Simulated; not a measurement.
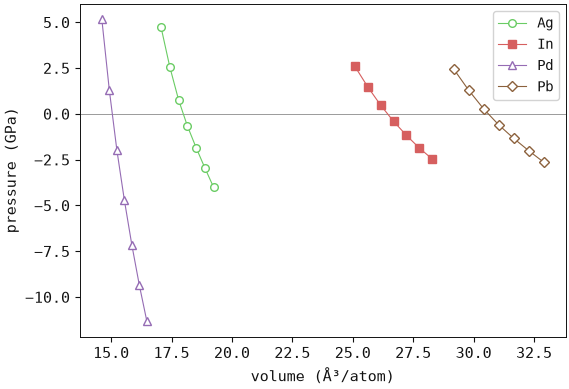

The figure shows the pressure against volume, with one curve for each element, for Ag, In, Pb and Pd (all in space group Im-3m (No. 229)).

Computed with an electronic-structure code: plane-wave DFT, no spin polarisation; energies at scaled volumes of the given cell, shape and fractions fixed, counted from the fit's minimum, third-order Birch-Murnaghan fit. Level: HSE06.

occupations Fermi–Dirac; smearing width 0.05 eV; potentials built-in PAW; wave cutoff 420 eV; density cutoff 1680 eV.

Settings that differ: Ag: k mesh 6×6×6; In: k mesh 6×6×6; Pd: k mesh 8×8×8; Pb: k mesh 6×6×6.

Question: Order the curves by fitted equilibrium volume, smallest first.

Answer: Pd 15.050, Ag 17.987, In 26.432, Pb 30.601 Å³/atom.

Question: For Ag: read off the course of the pressure.

Answer: It falls from 4.73 GPa at volume 17.06 Å³/atom to −4.02 GPa at 19.24 Å³/atom, and changes sign near 17.99 Å³/atom.

Question: For In: read off the course of the pressure.

Answer: It falls from 2.59 GPa at volume 25.08 Å³/atom to −2.47 GPa at 28.29 Å³/atom, and changes sign near 26.44 Å³/atom.

Question: For Pd: what does the pressure do across the range?

Answer: It falls from 5.17 GPa at volume 14.61 Å³/atom to −11.34 GPa at 16.48 Å³/atom, and changes sign near 15.05 Å³/atom.

Limits of the calculation: coarse k mesh; spin-orbit coupling left out, heavy elements (Pb).

Cost: 4 timed runs behind this (HSE06 equation of state) took 50 to 84 s of wall time each, on 2 threads of AMD EPYC 7R13 (Zen 3). The hosts were shared with other jobs. The program was a development build.
